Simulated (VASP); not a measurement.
# Optical-spectrum calculation of HgTe (part 1 of 3)

HgTe (2 atoms in the cell), computed with Kohn-Sham DFT of a periodic cell, PBE, VASP PAW PBE potentials, recommended, no spin polarisation (VASP 6.6.1).

The structure derives from an entry of the Crystallography Open Database.

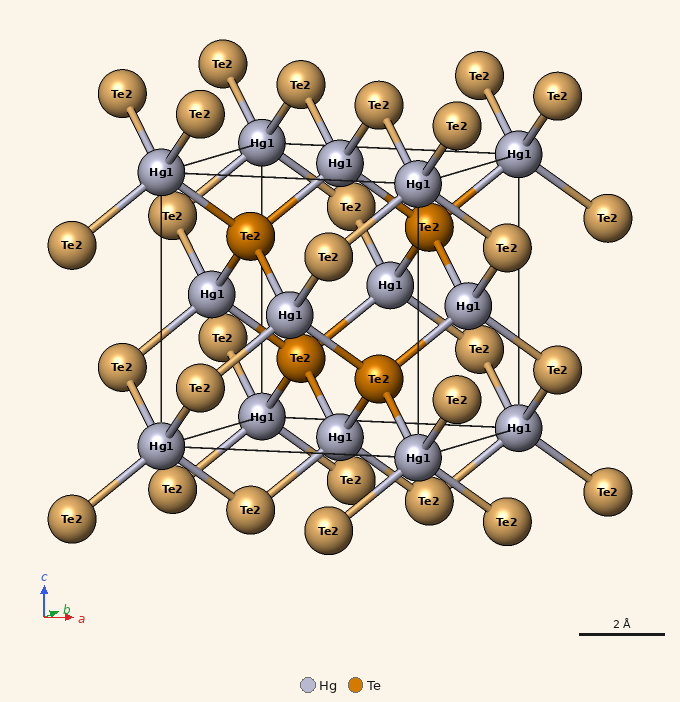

Figure 1. The input geometry (ball-and-stick view of the cell 4 times as large as that of the calculation, set on its symmetry axes, seen slightly off an axis; neighbours outside the cell are drawn fainter; atoms are numbered from 1 in the order of the input).

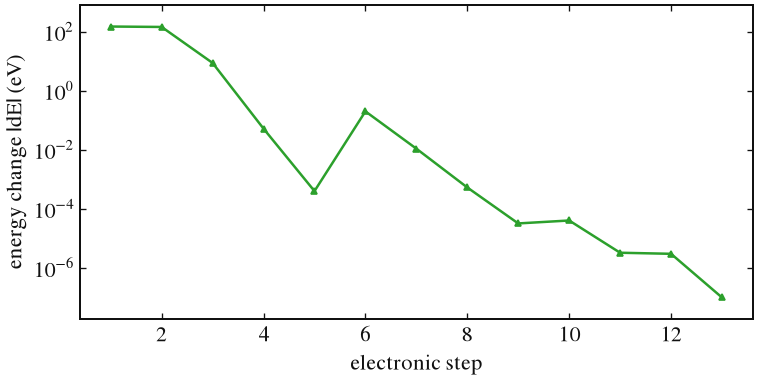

Figure 2. Convergence of the self-consistent field: energy change |dE| against the electronic step. It takes 13 electronic steps. The density is held fixed in the first few steps, and dE rises again when its update begins.

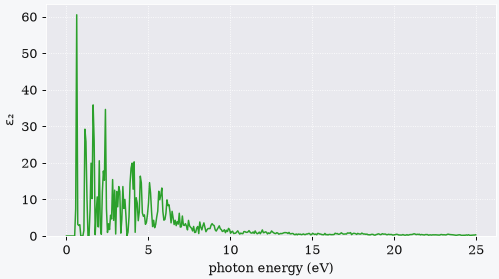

Figure 3. Imaginary part of the dielectric function (first component that the program prints). The highest peak, 60.5, lies at 0.63 eV.

The input that produced these results follows, with the program's output.

### INCAR
```
SYSTEM = HgTe
ALGO = Normal ; CSHIFT = 0.05
EDIFF = 1E-6 ; ENCUT = 520
GGA = PE ; ISIF = 2
ISMEAR = 0 ; KPAR = 4
LASPH = .True. ; LCHARG = .False.
LOPTICS = .True. ; LREAL = .False.
LWAVE = .False. ; NBANDS = 57
NEDOS = 1000 ; NELM = 80
PREC = Accurate ; SIGMA = 0.03
```

### KPOINTS
```
k-points
0
Gamma
  10 10 10
  0 0 0
```

### POSCAR
```
HgTe                                    
1.0
    0.0000000000      3.2580088205      3.2580088205
    3.2580088205      0.0000000000      3.2580088205
    3.2580088205      3.2580088205      0.0000000000
  Hg              Te            
     1     1
Direct
     0.0000000000000000    0.0000000000000000    0.0000000000000000
     0.2500000000000000    0.2500000000000000    0.2500000000000000
```

Launch command:
```bash
cat potpaw_PBE.64/Hg/POTCAR potpaw_PBE.64/Te/POTCAR > POTCAR
mpirun -np 4 vasp_std > vasp.out
```

### OSZICAR
```
N       E                     dE             d eps       ncg     rms          rms(c)
DAV:   1     0.147789615790E+03    0.14779E+03   -0.59327E+03  5414   0.272E+02
DAV:   2     0.483733561225E+01   -0.14295E+03   -0.11066E+03  6135   0.924E+01
DAV:   3    -0.377433091750E+01   -0.86117E+01   -0.84775E+01  6560   0.256E+01
DAV:   4    -0.382550197517E+01   -0.51171E-01   -0.51146E-01  6260   0.194E+00
DAV:   5    -0.382589383961E+01   -0.39186E-03   -0.39185E-03  6428   0.166E-01    0.726E+00
DAV:   6    -0.362864189510E+01    0.19725E+00   -0.82294E-02  6738   0.235E+00    0.537E+00
DAV:   7    -0.361790289064E+01    0.10739E-01   -0.16201E-02  6588   0.442E-01    0.234E+00
DAV:   8    -0.361738253242E+01    0.52036E-03   -0.56207E-03  6271   0.266E-01    0.203E-01
DAV:   9    -0.361735109912E+01    0.31433E-04   -0.85020E-05  6628   0.325E-02    0.991E-02
DAV:  10    -0.361739063364E+01   -0.39535E-04   -0.56139E-05  6271   0.183E-02    0.199E-02
DAV:  11    -0.361739382700E+01   -0.31934E-05   -0.31816E-06  6323   0.452E-03    0.108E-02
DAV:  12    -0.361739676513E+01   -0.29381E-05   -0.15090E-06  6008   0.325E-03    0.214E-03
DAV:  13    -0.361739666787E+01    0.97255E-07   -0.45790E-08  5339   0.628E-04
   1 F= -.36173967E+01 E0= -.36173735E+01  d E =-.462787E-04
 imaginary and real dielectric function
```

### Parts of OUTCAR
```
SYSTEM = HgTe
   EDIFF = 1E-6
   ENCUT = 520
   GGA = PE
   ISIF = 2
   ISMEAR = 0
   LASPH = .True.
   LREAL = .False.
   NELM = 80
   PREC = Accurate

 ion  position               nearest neighbor table
   1  0.000  0.000  0.000-   2 2.82   2 2.82   2 2.82   2 2.82
   2  0.250  0.250  0.250-   1 2.82   1 2.82   1 2.82   1 2.82

  LATTYP: Found a face centered cubic cell.
 ALAT       =     6.5160176410

  Lattice vectors:

 A1 = (   0.0000000000,   3.2580088205,   3.2580088205)
 A2 = (   3.2580088205,   0.0000000000,   3.2580088205)
 A3 = (   3.2580088205,   3.2580088205,   0.0000000000)

Analysis of symmetry for initial positions (statically):
=====================================================================
 Subroutine PRICEL returns:
 Original cell was already a primitive cell.

 Routine SETGRP: Setting up the symmetry group for a
 face centered cubic supercell.

 Subroutine GETGRP returns: Found 24 space group operations
 (whereof 24 operations were pure point group operations)
 out of a pool of 48 trial point group operations.

The static configuration has the point symmetry T_d .

Analysis of symmetry for dynamics (positions and initial velocities):
=====================================================================
 Subroutine PRICEL returns:
 Original cell was already a primitive cell.

 Routine SETGRP: Setting up the symmetry group for a
 face centered cubic supercell.

 Subroutine GETGRP returns: Found 24 space group operations
 (whereof 24 operations were pure point group operations)
 out of a pool of 48 trial point group operations.

The dynamic configuration has the point symmetry T_d .

 Subroutine INISYM returns: Found 24 space group operations
 (whereof 24 operations are pure point group operations),
 and found     1 'primitive' translations

----------------------------------------------------------------------------------------

                                     Primitive cell

  volume of cell :      69.1651

  direct lattice vectors                    reciprocal lattice vectors
     0.000000000  3.258008821  3.258008821    -0.153467970  0.153467970  0.153467970
     3.258008821  0.000000000  3.258008821     0.153467970 -0.153467970  0.153467970
     3.258008821  3.258008821  0.000000000     0.153467970  0.153467970 -0.153467970

  length of vectors
     4.607520260  4.607520260  4.607520260     0.265814321  0.265814321  0.265814321

  position of ions in fractional coordinates (direct lattice)
     0.000000000  0.000000000  0.000000000
     0.250000000  0.250000000  0.250000000

  ion indices of the primitive-cell ions
   primitive index   ion index
                 1           1
                 2           2

----------------------------------------------------------------------------------------

 KPOINTS: k-points

Automatic generation of k-mesh.
 Grid dimensions read from file:
 generate k-points for:   10   10   10

 Generating k-lattice:

  Cartesian coordinates                     Fractional coordinates (reciprocal lattice)
    -0.015346797  0.015346797  0.015346797     0.100000000  0.000000000  0.000000000
     0.015346797 -0.015346797  0.015346797     0.000000000  0.100000000  0.000000000
     0.015346797  0.015346797 -0.015346797     0.000000000  0.000000000  0.100000000

  Length of vectors
     0.026581432  0.026581432  0.026581432

  Shift w.r.t. Gamma in fractional coordinates (k-lattice)
     0.000000000  0.000000000  0.000000000

 Subroutine IBZKPT returns following result:
 ===========================================

 Found     47 irreducible k-points:

 Following reciprocal coordinates:
            Coordinates               Weight
  0.000000  0.000000  0.000000      1.000000
  0.100000  0.000000  0.000000      8.000000
  0.200000  0.000000  0.000000      8.000000
  0.300000  0.000000  0.000000      8.000000
  0.400000  0.000000  0.000000      8.000000
  0.500000  0.000000  0.000000      4.000000
  0.100000  0.100000  0.000000      6.000000
  0.200000  0.100000  0.000000     24.000000
  0.300000  0.100000  0.000000     24.000000
  0.400000  0.100000  0.000000     24.000000
  0.500000  0.100000  0.000000     24.000000
 -0.400000  0.100000  0.000000     24.000000
 -0.300000  0.100000  0.000000     24.000000
 -0.200000  0.100000  0.000000     24.000000
 -0.100000  0.100000  0.000000     12.000000
  0.200000  0.200000  0.000000      6.000000
  0.300000  0.200000  0.000000     24.000000
  0.400000  0.200000  0.000000     24.000000
  0.500000  0.200000  0.000000     24.000000
 -0.400000  0.200000  0.000000     24.000000
 -0.300000  0.200000  0.000000     24.000000
 -0.200000  0.200000  0.000000     12.000000
  0.300000  0.300000  0.000000      6.000000
  0.400000  0.300000  0.000000     24.000000
 [... further k-points ...]
   k-points           NKPTS =     47   k-points in BZ     NKDIM =     47   number of bands    NBANDS=     57
   number of dos      NEDOS =   1000   number of ions     NIONS =      2
   total plane-waves  NPLWV =  46656
   dimension x,y,z NGX =    36 NGY =   36 NGZ =   36
   dimension x,y,z NGXF=    72 NGYF=   72 NGZF=   72
   ions per type =               1   1
   NGX,Y,Z   is equivalent  to a cutoff of  12.99, 12.99, 12.99 a.u.
   NGXF,Y,Z  is equivalent  to a cutoff of  25.98, 25.98, 25.98 a.u.
 SYSTEM =  HgTe
   PREC   = accura    normal or accurate (medium, high low for compatibility)
   ISTART =      0    job   : 0-new  1-cont  2-samecut
   ICHARG =      2    charge: 1-file 2-atom 10-const
   ISPIN  =      1    spin polarized calculation?
   LNONCOLLINEAR =      F non collinear calculations
   LSORBIT =      F    spin-orbit coupling
   LASPH  =      T    aspherical Exc in radial PAW
   ENCUT  =  520.0 eV  38.22 Ry    6.18 a.u.   8.57  8.57  8.57*2*pi/ulx,y,z
   NELM   =     80;   NELMIN=  2; NELMDL= -5     # of ELM steps
   EDIFF  = 0.1E-05   stopping-criterion for ELM
   LREAL  =      F    real-space projection
   EDIFFG = 0.1E-04   stopping-criterion for IOM
   NSW    =      0    number of steps for IOM
   IBRION =     -1    ionic relax: 0-MD 1-quasi-New 2-CG
   NFREE  =      0    steps in history (QN), initial steepest desc. (CG)
   ISIF   =      2    stress and relaxation
   ISYM   =      2    0-nonsym 1-usesym 2-fastsym
   POTIM  = 0.5000    time-step for ionic-motion
   TEBEG  =    0.0;   TEEND  =   0.0 temperature during run
   PSTRESS=    0.0 pullay stress
   NELECT =      18.0000    total number of electrons
   NUPDOWN=      -1.0000    fix difference up-down
   EMIN   =  10.00;   EMAX   =-10.00  energy-range for DOS
   EFERMI =   0.00;   METHOD = LEGACY
   ISMEAR =     0;   SIGMA  =   0.03  broadening in eV -4-tet -1-fermi 0-gaus
   EFERMI_NEDOS =   21; number of points for ismear=-14 and -15
   IALGO  =     38    algorithm
   IMIX   =      4    mixing-type and parameters
     AMIX     =   0.40;   BMIX     =  1.00
     AMIX_MAG =   1.60;   BMIX_MAG =  1.00
  volume/ion in A,a.u.               =      34.58       233.37
  Fermi-wavevector in a.u.,A,eV,Ry     =   1.045210  1.975160 14.863864  1.092463
  Thomas-Fermi vector in A             =   2.179996
   LORBIT       =      0    0 simple, 1 ext, 2 COOP (PROOUT), +10 PAW based schemes
   GGA     = PE    functional components
   LHFCALC =     F    Hartree Fock is set to
   AEXX    =    0.0000 exact exchange contribution
   IVDW    =     0    specifies the selected vdW correction
   LEPSILON=     F    determine dielectric tensor
   LRPA    =     F    only Hartree local field effects (RPA)
 non-spin polarized calculation
 Gauss-broadening in eV      SIGMA  =   0.03
  energy-cutoff  :      520.00
  volume of cell :       69.17
 maximum number of plane-waves:      1892
 NGX is ok and might be reduce to    36
   NGX = 17   NGY = 17   NGZ = 17

 number of electron      18.0000002 magnetization

 Free energy of the ion-electron system (eV)
  ---------------------------------------------------
  ext. energy  EPLUGINS =         0.00000000
  ---------------------------------------------------
  free energy    TOTEN  =        -3.61739667 eV

  energy without entropy =       -3.61735039  energy(sigma->0) =       -3.61737353

 E-fermi :   2.8539     XC(G=0):  -8.6340     alpha+bet : -7.4426

 val. band max:        2.8447817214   @ k =   0.0000   0.0000   0.0000
 cond. band min:       3.3562154750   @ k =   0.1000   0.0000   0.0000
 fundamental gap:      0.5114337535
 Fermi energy:         2.8539188150

 k-point     1 :       0.0000    0.0000    0.0000
  band No.  band energies     occupation
      1      -8.9716      2.00000
      2      -4.3712      2.00000
      3      -4.3712      2.00000
      4      -4.3712      2.00000
      5      -3.8700      2.00000
      6      -3.8700      2.00000
      7       2.0614      2.00000
      8       2.8448      1.33333
      9       2.8448      1.33333
     10       2.8448      1.33333
     11       7.1182      0.00000
     12       7.1182      0.00000
     13       7.1182      0.00000
     14       9.3371      0.00000
     15      12.3632      0.00000
     16      12.3632      0.00000
     17      12.7810      0.00000
     18      12.7810      0.00000
     19      12.7810      0.00000
     20      14.9385      0.00000
     21      21.7887      0.00000

 k-point     2 :       0.1000    0.0000    0.0000
  band No.  band energies     occupation
      1      -8.9241      2.00000
      2      -4.3579      2.00000
      3      -4.3579      2.00000
      4      -4.3532      2.00000
      5      -3.8714      2.00000
      6      -3.8714      2.00000
      7       1.2776      2.00000
      8       2.7350      2.00000
      9       2.7350      2.00000
     10       3.3562      0.00000
     11       7.0218      0.00000
     12       7.2677      0.00000
     13       7.2677      0.00000
     14       9.9833      0.00000
     15      11.7286      0.00000
     16      11.7286      0.00000
     17      12.4206      0.00000
     18      13.7092      0.00000
     19      13.7092      0.00000
     20      15.6980      0.00000
     21      20.8069      0.00000

 k-point     3 :       0.2000    0.0000    0.0000
  band No.  band energies     occupation
      1      -8.7956      2.00000
      2      -4.3246      2.00000
      3      -4.3246      2.00000
      4      -4.2823      2.00000
      5      -3.8725      2.00000
      6      -3.8725      2.00000
      7       0.1130      2.00000
      8       2.4746      2.00000
      9       2.4746      2.00000
     10       3.6853      0.00000
     11       7.3397      0.00000
     12       7.5890      0.00000
     13       7.5890      0.00000
     14      10.7379      0.00000
     15      11.3412      0.00000
     16      11.3412      0.00000
     17      12.6044      0.00000
     18      15.0164      0.00000
     19      15.0164      0.00000
     20      17.2615      0.00000
     21      19.0826      0.00000

 k-point     4 :       0.3000    0.0000    0.0000
  band No.  band energies     occupation
      1      -8.6284      2.00000
      2      -4.2877      2.00000
      3      -4.2877      2.00000
      4      -4.1155      2.00000
      5      -3.8673      2.00000
      6      -3.8673      2.00000
      7      -1.0340      2.00000
      8       2.1904      2.00000
      9       2.1904      2.00000
     10       3.6751      0.00000
     11       7.8293      0.00000
     12       7.8293      0.00000
     13       8.2704      0.00000
     14      10.5418      0.00000
     15      11.5224      0.00000
     16      11.5224      0.00000
     17      14.2055      0.00000
     18      16.2306      0.00000
     19      16.2306      0.00000
     20      17.2508      0.00000
     21      17.6212      0.00000

 k-point     5 :       0.4000    0.0000    0.0000
  band No.  band energies     occupation
      1      -8.4860      2.00000
      2      -4.2626      2.00000
      3      -4.2626      2.00000
      4      -3.8563      2.00000
      5      -3.8563      2.00000
      6      -3.8222      2.00000
      7      -2.0040      2.00000
      8       1.9813      2.00000
      9       1.9813      2.00000
     10       3.5880      0.00000
     11       7.8984      0.00000
     12       7.8984      0.00000
     13       9.3495      0.00000
     14      10.4129      0.00000
     15      12.2332      0.00000
     16      12.2332      0.00000
     17      14.6564      0.00000
     18      15.4258      0.00000
     19      15.4258      0.00000
     20      17.0444      0.00000
     21      18.4981      0.00000

 [... the levels of 18 k-points are left out ...]

 k-point    24 :       0.4000    0.3000    0.0000
  band No.  band energies     occupation
      1      -8.3960      2.00000
      2      -4.2175      2.00000
      3      -4.1344      2.00000
      4      -4.1044      2.00000
      5      -3.8260      2.00000
      6      -3.7737      2.00000
      7      -1.6095      2.00000
      8       0.9006      2.00000
      9       1.0804      2.00000
     10       4.9260      0.00000
     11       5.8912      0.00000
     12       9.3016      0.00000
     13      10.0063      0.00000
     14      10.9680      0.00000
     15      13.0533      0.00000
     16      14.2401      0.00000
     17      14.9520      0.00000
     18      15.4217      0.00000
     19      16.1336      0.00000
     20      16.3965      0.00000
     21      17.1831      0.00000

 [... further k-points ...]

 [bands above 21 left out]

------------------------ aborting loop because EDIFF is reached ----------------------------------------
```

Timing: the VASP run behind this (2 atoms in its input) took 39 s (wall time) on 4 MPI ranks of Intel Xeon Platinum 8488C (Sapphire Rapids). The host was shared with other jobs, which can slow a run.
